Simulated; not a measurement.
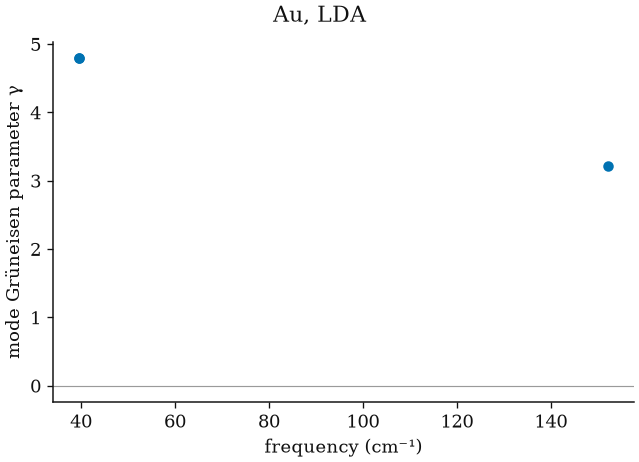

The plot gives the computed mode Grüneisen parameters against frequency for Au, space group P6_3/mmc (No. 194).

Structure:
```
CELL_PARAMETERS angstrom
2.83697 0.00000 0.00000
-1.41849 2.45689 0.00000
0.00000 0.00000 4.76185
ATOMIC_POSITIONS crystal
Au 0.33333 0.66667 0.75000
Au 0.66667 0.33333 0.25000
```

How it was computed, with an electronic-structure code: mode Grüneisen parameters, minus d ln(frequency) over d ln(volume), from cells at 0.98 and 1.02 times the rest volume with shape and atoms relaxed, modes matched by rank; plane waves with PAW datasets, Γ-centred k mesh. Level: LDA, no spin polarisation.

- wave cutoff: 420 eV
- k mesh: 18×18×10
- occupations: Fermi–Dirac
- smearing width: 0.15 eV
- phonon method: linear response
- q mesh: 1×1×1

What range do the mode Grüneisen parameters cover, and does any mode soften under pressure?

Answer. They run from 3.22 to 4.79; none is negative, so every mode shown stiffens under compression.

Keep in mind: metal sensitive to the k mesh.

The computed values:

```tsv
at	frequency (cm⁻¹)	γ
(0 0 0)	39.6	4.79
(0 0 0)	39.6	4.79
(0 0 0)	152.1	3.22
```

Wall time of the runs: LDA fixed-volume relaxation (2 runs, 2 atoms), 32 to 34 s each; LDA cell relaxation (2 atoms), 46 s; LDA phonon run (3 runs), 1.8 to 2 min each. They ran on one thread of Arm Neoverse V1. Each time covers all that its run computed. The hosts were shared, so the times are rough. The program was a development build.
